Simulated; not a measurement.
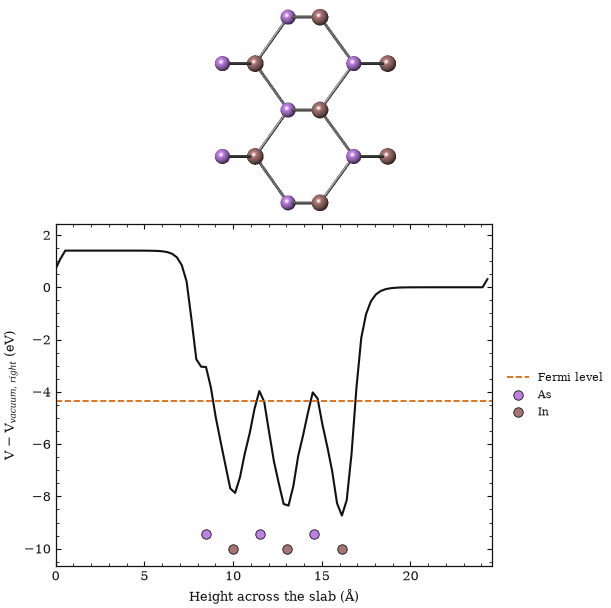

Plane-averaged electrostatic potential energy of an electron across the slab; circles at the bottom mark the heights of the atoms (positions after relaxation). The structure is drawn too.

This input was run:

```
crystal:
  lattice:
    - [4.3044884334, 0.0, 0.0]
    - [0.0, 4.3044884334, 0.0]
    - [0.0, 0.0, 24.609332402]
  atoms:
    - { symbol: As, position: [0.0, 0.5, 0.3453974233] }
    - { symbol: In, position: [0.5, 0.5, 0.407238454] }
    - { symbol: As, position: [0.5, 0.0, 0.4690794847] }
    - { symbol: In, position: [0.0, 0.0, 0.5309205153] }
    - { symbol: As, position: [0.0, 0.5, 0.592761546] }
    - { symbol: In, position: [0.5, 0.5, 0.6546025767] }
basis:
  ecutwfc: 420
kpoints:
  mp_grid: { grid: [7, 7, 1] }
hamiltonian:
  xc: pbesol
scf:
  occupations: { method: gaussian, width: 0.1 }
output:
  forces: true
  eigenvalues: true
  write_density: true
  write_potential: true
  elf: true
  volumetric_format: npy
relax:
  adjacent_minimum: "off"
  f_tol: 0.03
  max_steps: 70
  constraints: [{ sites: [0, 1, 2] }]
efield:
  axis: 3
  dipole_correction: true
  ramp_width: 0.04
```

Launched with:
```bash
dft run input.yaml --threads 2 --pin off --max-ram 5120MiB --backend cpu --events-out ev --progress --plain --runs-dir out
```

What is the work function?

The work function is 4.34 eV at the right face and 5.74 eV at the left.

How thick are slab and vacuum?

The outermost atoms are 7.7 Å apart, which leaves 16.9 Å of vacuum in a cell 24.6 Å high.

Do the two faces differ, and what does that say about the slab's dipole?

The vacuum level is 1.40 eV higher at the left than at the right, so the slab carries a dipole along its normal; the ramp in the vacuum, at or near the edge of the plot, is the dipole correction that keeps each side flat.

A run of the PBEsol relaxation behind this (6 atoms in its input) took 2.5 min of wall time on 2 threads of Arm Neoverse N1, with a peak memory of 0.77 GiB. The host was shared with other jobs. The program was a development build.
